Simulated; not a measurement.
This input was run:

```yaml
crystal:
  lattice:
    - [1.9815661262, 1.1440577364, 6.6610334788]
    - [-1.9815661262, 1.1440577364, 6.6610334788]
    - [0.0, -2.2881154728, 6.6610334788]
  atoms:
    - { symbol: Pt, position: [0.1296666667, 0.1296666667, 0.1296666667] }
    - { symbol: Pt, position: [0.8703333333, 0.8703333333, 0.8703333333] }
    - { symbol: Te, position: [0.402, 0.402, 0.402] }
    - { symbol: Te, position: [0.598, 0.598, 0.598] }
kpoints:
  mp_grid: { grid: [8, 8, 8] }
  band_path:
    path:
      - [0.0, 0.0, 0.0]
      - [0.5, 0.0, 0.0]
      - [0.5, 0.1863329093, -0.1863329093]
    npoints: 6
scf:
  occupations: { method: fermi_dirac, width: 0.05 }
hamiltonian:
  xc: pbesol
  pseudopotentials: { kind: all_electron, lapw: { basis_error: 0.002 } }
output:
  forces: true
  stress: true
  eigenvalues: true
```

System: PtTe, space group R-3m, 4 atoms in the primitive cell.

Method: PBEsol, all-electron LAPW, no spin polarisation, no spin-orbit coupling, 8×8×8 k mesh, Fermi-Dirac smearing of 0.05 eV.

Predict the main features of the band structure. The path is Γ–L–B1.

A metal: 4 bands cross the Fermi level along this path. Bands cross the Fermi level on every line of the path. At B1 the nearest levels lie 0.38 eV below and 1.11 eV above the Fermi level.

Spin-orbit coupling is left out, which matters for Pt and Te. Bands are joined in order of energy, so crossings between the computed points show as kinks or gaps. In reduced coordinates of the cell that was run, L is (0.5, 0, 0) and B1 is (0.5, 0.186, −0.186).

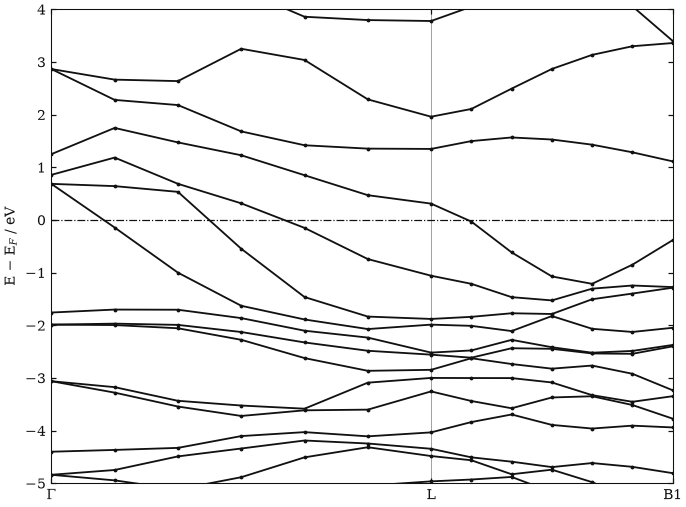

Band structure. Energies are counted from the Fermi level.

Run time: the PBEsol band structure behind this (4 atoms in its input) needed 48 s on 2 threads of AMD EPYC 7R13 (Zen 3), with a peak memory of 0.97 GiB. The command was `dft run input.yaml --threads 2 --pin off --max-ram 8192MiB --backend cpu --events-out ev --progress --plain --runs-dir out`. The host was shared, and the program was a development build.
